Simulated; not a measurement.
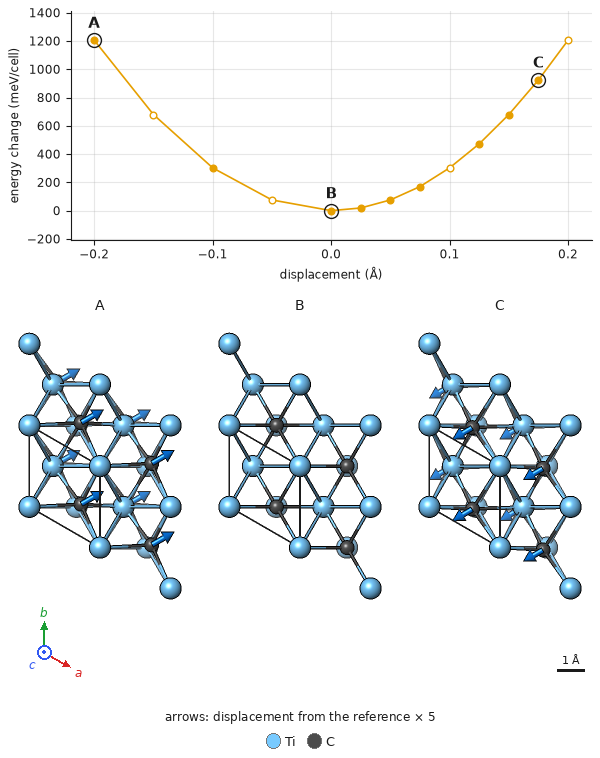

A crystal of Ti3C2 (P6_3/mmc): the whole C sublattice is shifted rigidly, towards the nearest copy of atom 7 (C) at 3.064 Å, all else fixed. The lettered frames are marked on the plot. Hollow markers are points alike by symmetry, not computed again. Style: ball-and-stick. Shown: the cell of the calculation, repeated 2 × 2 × 1 with one cell outlined, along the c axis. Blue arrows: displacements from the reference.

Theory: DFT r2SCAN, scalar-relativistic, plane waves, PAW. (plane-wave cutoff 500 eV; k-point mesh 12 × 12 × 4; occupations gaussian; smearing width 0.15 eV; no spin polarisation). Energies (free energies at the smearing named) are counted from the relaxed crystal.

Q: What does the scan show?

A: Of the computed points the lowest is at the displacement 0.00 Å, 0 meV/cell. The end points stand at 1205 meV/cell (−0.20 Å) and 1205 meV/cell (0.20 Å). The curvature at zero is about 61 eV/Å² per cell. The well is symmetric. At the highest point the shortest interatomic distance is 1.92 Å, against 2.06 Å in the reference. The distortion takes the space group from P6_3/mmc to Ama2.

Time and hardware: 9 of the runs behind this (r2SCAN single point; inputs of 10 atoms) took 21 to 40 s of wall time each (median 33 s), on 2 threads of AMD EPYC 7R43 (Zen 3) or Intel Xeon 6975P-C (Granite Rapids). The hosts were shared with other jobs. The program was a development build.
